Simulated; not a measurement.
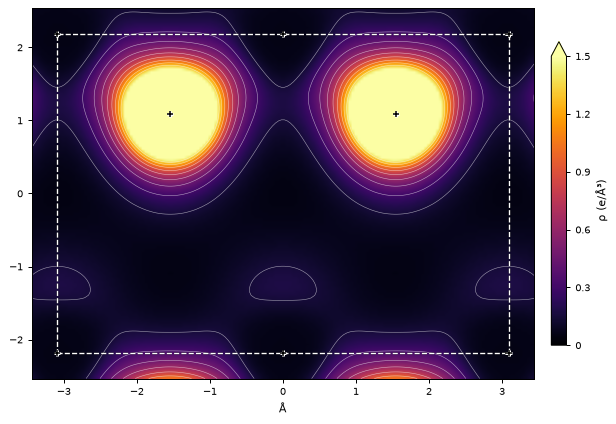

The valence electron density on a plane through atoms (crosses mark nuclei in the plane).

All numbers below come from DFT r2SCAN, scalar-relativistic, plane waves, PAW.

Candidates:
A. BeAu, a = 4.78 Å, b = 4.78 Å, c = 4.78 Å, α = 90.00°, β = 90.00°, γ = 90.00°. Space group P2₁3; changed on purpose from its base cell (volume × 1.06, shape and atoms relaxed); computed pressure about −8 GPa in this cell.
B. AlN, a = 6.18 Å, b = 6.18 Å, c = 4.37 Å, α = 90.00°, β = 90.00°, γ = 90.00°. Space group Cm; a structure from a database of computed crystals, not necessarily the ambient phase; changed on purpose from its base cell (atom 1 (Al) moved +0.050 A along Cartesian [1 1 0]); not relaxed (largest force 1.1 eV/Å).

Q: Which candidate gave the map?

A: Candidate B: AlN on the (100) plane of the conventional cell, which holds Al and N. Al–N (1.89 Å): the density is about 0.69 e/Å³ at the midpoint.

Wall times with 8 atoms in the input: r2SCAN single point, 16 s; r2SCAN relaxation, 35 s. They ran on 2 threads of virtual AMD Turin (Zen 5). Each time covers all that its run computed. The hosts were shared, so the times are rough. The program was a development build.
